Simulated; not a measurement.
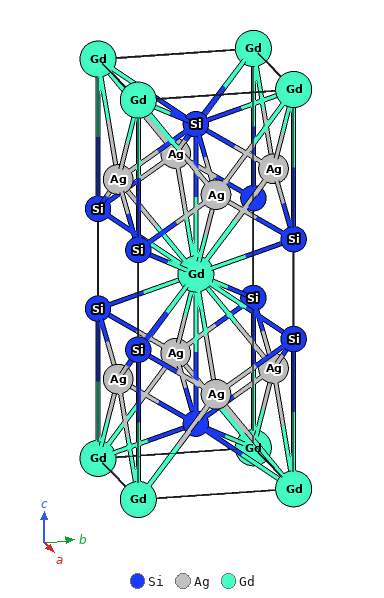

Ball-and-stick drawing of the structure, looking slightly off an axis. The frame is the conventional unit cell; atoms at its boundary are shown with their periodic copies.

Edges and angles: a = 4.099 Å, b = 4.099 Å, c = 10.575 Å, α = 90.00°, β = 90.00°, γ = 90.00°.

Sticks mark Ag–Gd up to 3.66 Å, Ag–Si up to 3.07 Å, Gd–Si up to 3.99 Å (cut-off distances).

### Find the formula by counting the atoms in the cell.

GdSi2Ag2. The cell holds 2 Gd, 4 Si, 4 Ag, counting shared atoms by their share.

### What are the crystal system and the lattice centring?

Body-centred tetragonal.

### Which of the 230 space groups is it?

I4/mmm (No. 139), with Si on 4e, Ag on 4d and Gd on 2a.

### What structure family is shown?

ThCr₂Si₂ type.

Where the cell comes from: a structure as deposited in the Crystallography Open Database, scaled to 96.3 % of the listed volume. No relaxation was applied. It was run through an electronic-structure code as a DFT input.

At this level of theory the cell isn't at rest (compressed, at 8 GPa and force components up to 3.1 eV/Å), so its distances can differ from those at equilibrium, the more so the softer the solid.

The run behind this (10 atoms in its input) took 77 s of wall time on 2 threads (processor not recorded). The program was a development build.
